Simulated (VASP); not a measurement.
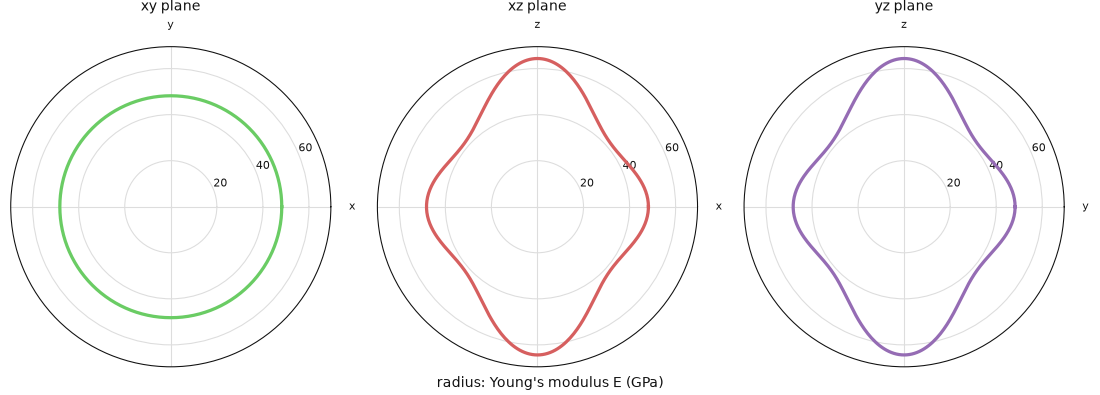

Young's modulus as a function of direction in the xy, xz and yz planes for CdS, space group P6_3mc (No. 186).

The cell shown is the relaxed one, at which the result was read.

Over all directions E runs from 42 to 64 GPa, a ratio of 1.54. E is 48 GPa along x, 48 GPa along y and 64 GPa along z, and 42 GPa along the body diagonal x + y + z. The Hill averages are K = 61 GPa and G = 17 GPa; K/G = 3.59.

Calculation (VASP 6.6.1): plane-wave DFT, no spin polarisation; elastic constants in Voigt order on the axes of the given cell. Level: r2SCAN.

k mesh 9×9×4; occupations Gaussian; smearing width 0.03 eV; potentials VASP PAW PBE potentials, recommended; wave cutoff 600 eV; read at relaxed atoms.

The given structure:
```yaml
crystal:
  lattice:
    - [4.16997, 0.00000, 0.00000]
    - [-2.08499, 3.61130, 0.00000]
    - [0.00000, 0.00000, 6.77692]
  atoms:
    - { symbol: Cd, position: [0.33333, 0.66667, 0.99909] }
    - { symbol: Cd, position: [0.66667, 0.33333, 0.49909] }
    - { symbol: S, position: [0.33333, 0.66667, 0.37591] }
    - { symbol: S, position: [0.66667, 0.33333, 0.87591] }
```

Input of the run:
```
SYSTEM = CdS
ALGO     = Normal         ! electronic algorithm
EDIFF    = 1E-8           ! SCF threshold, eV
ENCUT    = 600            ! plane-wave cutoff, eV
IBRION   = 6              ! ionic algorithm
ISIF     = 3              ! what is computed and relaxed
ISMEAR   = 0              ! smearing method
KPAR     = 2            
LASPH    = .True.         ! aspherical terms in the spheres
LCHARG   = .False.        ! write CHGCAR
LMIXTAU  = .True.       
LREAL    = .False.        ! projectors in reciprocal space
LWAVE    = .False.        ! write WAVECAR
METAGGA  = R2SCAN         ! meta-GGA
NELM     = 80             ! most SCF steps
NFREE    = 2            
NSW      = 1              ! ionic steps
POTIM    = 0.015          ! step
PREC     = Accurate       ! precision mode
SIGMA    = 0.03           ! smearing width, eV
```

Command:
```bash
cat potpaw_PBE.64/Cd/POTCAR potpaw_PBE.64/S/POTCAR > POTCAR
cp INCAR.step1 INCAR
mpirun -np 2 vasp_std > vasp.out
cp CONTCAR POSCAR
cp INCAR.step2 INCAR
mpirun -np 2 vasp_std > vasp.out
```

Cost: the r2SCAN elastic-constant run behind this (4 atoms in its input) took 2 h of wall time on 2 MPI ranks of Intel Xeon Platinum 8488C (Sapphire Rapids). The host was shared with other jobs.
